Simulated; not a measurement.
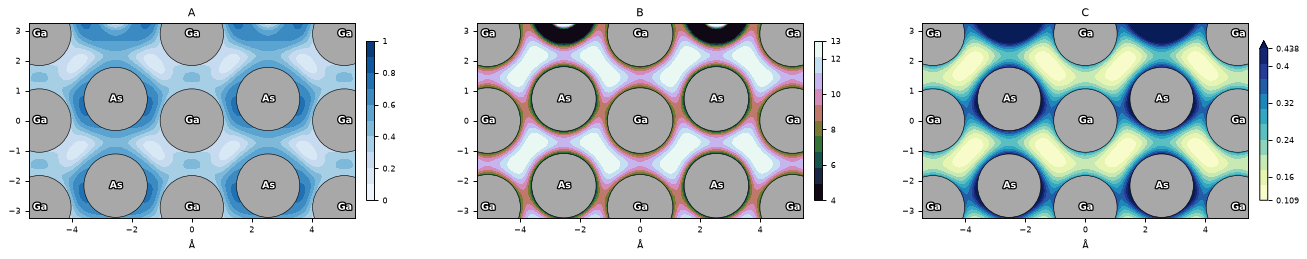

GaAs: 3 fields on the (100) plane of the conventional cell, with unlabelled colour scales. Grey discs cover the atomic cores.

Space group I-4m2 (the run itself found Imm2); a cell that goes back to a database of computed crystals (as listed there, or changed since), not necessarily the ambient phase.

All numbers below come from DFT r2SCAN, scalar-relativistic, plane waves, PAW.

The calculation's input:

```
crystal:
  lattice:
    - [-2.5418893288, 2.542093085, 1.4455246713]
    - [2.5418893288, -2.542093085, 1.4455246713]
    - [2.5418893288, 2.542093085, -1.4455246713]
  atoms:
    - { symbol: Ga, position: [0.6518794325, 0.1518794325, 0.5] }
    - { symbol: As, position: [0.9025995675, 0.9025995675, 0.0] }
basis:
  ecutwfc: 500
kpoints:
  mp_grid: { grid: [14, 14, 14] }
hamiltonian:
  xc: r2scan
scf:
  occupations: { method: gaussian, width: 0.15 }
output:
  forces: true
  stress: true
  eigenvalues: true
  write_density: true
  write_potential: true
  elf: true
  volumetric_format: npy
```

Run with:

```sh
dft run input.yaml --threads 1 --pin off --max-ram 2560MiB --backend cpu --events-out ev --progress --plain --runs-dir out
```

Below, planes, directions and counts refer to the conventional cell (a = 5.08 Å, b = 5.08 Å, c = 2.89 Å, α = 90.00°, β = 90.00°, γ = 90.00°).

Which field does each panel show? The fields are: electron localisation function, electrostatic potential energy of an electron and valence pseudo-density.

Panel A: electron localisation function. Panel B: electrostatic potential energy of an electron (low next to the atoms, rising into the space between them). Panel C: valence pseudo-density. From the grid: Ga–As (2.64 Å): ρ at the midpoint is about 0.35 e/Å³; the ELF peaks at about 0.70 between the atoms.

The r2SCAN single point behind this (2 atoms in its input) took 21 s on one thread of AMD EPYC 9R45 (Zen 5), with a peak memory of 0.81 GiB. The host was shared, and the program was a development build.
